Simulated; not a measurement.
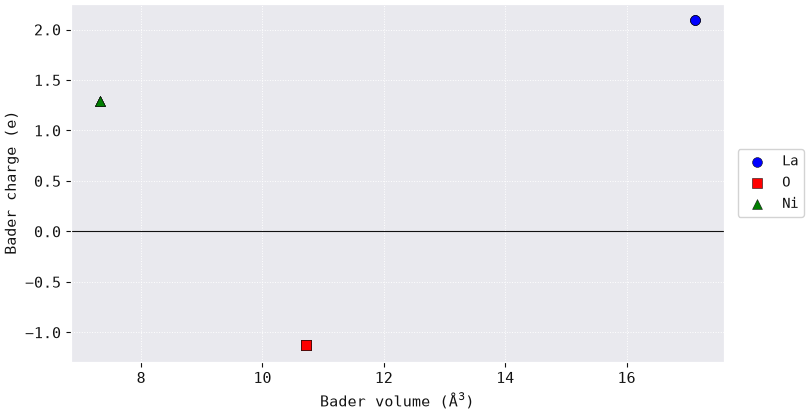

Bader charges of the atoms (positive: electrons lost), against the volumes of their basins.

The material is LaNiO3, space group R-3c (No. 167), 20 atoms in the cell, a database entry, rescaled; a = 10.80 Å, b = 5.40 Å, c = 5.40 Å, α = 60.74°, β = 60.74°, γ = 60.74°.

DFT with PBE, PAW plane waves, spin-polarised, 2×4×4 k mesh, 420 eV cutoff.

**What are the charges by element?**

The Bader charges are La +2.09 e, Ni +1.29 e and O −1.13 e. Summed over the cell, La gives up most (8.4 e) and O takes most (13.5 e).

**Which atoms take the most room?**

La has the largest basins, 17.1 Å³ on average, and Ni the smallest, 7.3 Å³.

Time and hardware: the run behind this (20 atoms in its input) took 2.3 min of wall time on 4 threads (processor not recorded). The program was a development build.
